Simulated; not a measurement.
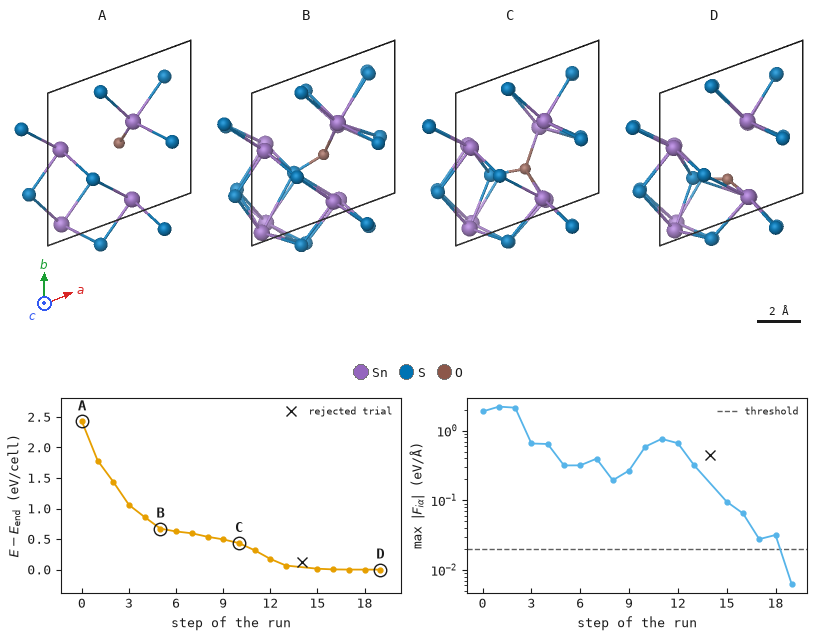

Frames of a relaxation of a defect cell of composition Sn₈S₈O, marked on the history of the run. A ball-and-stick model of the cell of the calculation (origin shifted), seen along the c axis.

Case: O interstitial, charge +0, atoms relaxed.

Theory: DFT PBE, scalar-relativistic, plane waves, PAW.

Input file:
```yaml
crystal:
  lattice:
    - [2.0586661408, 5.9156693508, -4.1205921607]
    - [2.0586661408, 5.9156693508, 4.1205921607]
    - [8.2346645631, 0.0, 0.0]
  atoms:
    - { symbol: Sn, position: [0.2535603994, 0.0035603994, 0.4357198003] }
    - { symbol: Sn, position: [0.7535603994, 0.5035603994, 0.4357198003] }
    - { symbol: Sn, position: [0.2535603994, 0.0035603994, 0.9357198003] }
    - { symbol: Sn, position: [0.7535603994, 0.5035603994, 0.9357198003] }
    - { symbol: Sn, position: [0.2464396006, 0.4964396006, 0.0642801997] }
    - { symbol: Sn, position: [0.7464396006, 0.9964396006, 0.0642801997] }
    - { symbol: Sn, position: [0.2464396006, 0.4964396006, 0.5642801997] }
    - { symbol: Sn, position: [0.7464396006, 0.9964396006, 0.5642801997] }
    - { symbol: S, position: [0.4733043588, 0.2233043588, 0.3258478206] }
    - { symbol: S, position: [0.9733043588, 0.7233043588, 0.3258478206] }
    - { symbol: S, position: [0.4733043588, 0.2233043588, 0.8258478206] }
    - { symbol: S, position: [0.9733043588, 0.7233043588, 0.8258478206] }
    - { symbol: S, position: [0.0266956412, 0.2766956412, 0.1741521794] }
    - { symbol: S, position: [0.5266956412, 0.7766956412, 0.1741521794] }
    - { symbol: S, position: [0.0266956412, 0.2766956412, 0.6741521794] }
    - { symbol: S, position: [0.5266956412, 0.7766956412, 0.6741521794] }
    - { symbol: O, position: [0.6561574925, 0.3968167322, 0.2330753217] }
basis:
  ecutwfc: 420
  xc_grid: 2
kpoints:
  mp_grid: { grid: [3, 3, 2], shift: [0.0, 0.0, 0.5] }
hamiltonian:
  xc: pbe
scf:
  occupations: { method: gaussian, width: 0.02 }
output:
  forces: true
  stress: false
  eigenvalues: true
relax:
  adjacent_minimum: "off"
  f_tol: 0.02
  max_steps: 60
```

Run as
```bash
dft run input.yaml --threads 4 --pin off --max-ram 10240MiB --backend cpu --events-out ev --progress --plain --runs-dir out
```

### Describe the path.

The energy falls by 2.427 eV per cell of the calculation in 18 accepted moves (19 points after the start). The largest force component goes from 1.9 to 0.0062 eV/Å. The line search rejected the trial step at point 14 of the run, counted from 0. O17 moves most: 1.71 Å roughly along [0 −3 1]. Largest moves by element: O 1.71 Å, S 0.57 Å, Sn 0.29 Å. The cell doesn't change. Near-neighbour distances that change, for instance: Sn2–O17 2.413 → 3.572 Å, Sn4–O17 2.361 → 3.493 Å, Sn6–O17 3.401 → 2.340 Å, Sn8–O17 3.438 → 2.387 Å. New near contacts form, among them: S9–O17 (2.11 → 1.64 Å), Sn6–O17 (3.40 → 2.34 Å), Sn8–O17 (3.44 → 2.39 Å). Near contacts open, among them: Sn2–O17 (2.41 → 3.57 Å), Sn4–O17 (2.36 → 3.49 Å). Among the angles between lasting bonds that change: Sn1–S9–Sn5 95.4° → 114.5°, Sn1–S9–Sn7 95.4° → 111.4°, S9–Sn5–S12 169.3° → 153.4°. From step 0 to 5: O17 moves most (0.56 Å), energy −1.755 eV per cell of the calculation. From step 5 to 10: O17 moves most (0.75 Å), energy −0.237 eV per cell of the calculation. From step 10 to 19: O17 moves most (0.53 Å), energy −0.434 eV per cell of the calculation.

Limits of the set-up: the periodic images lie only 7.5 Å apart, so the values are limited by the cell's size.

The PBE relaxation behind this (17 atoms in its input) took 2 min of wall time on 4 threads of virtual AMD Turin (Zen 5), with a peak memory of 1.2 GiB. The host was shared with other jobs. The program was a development build.
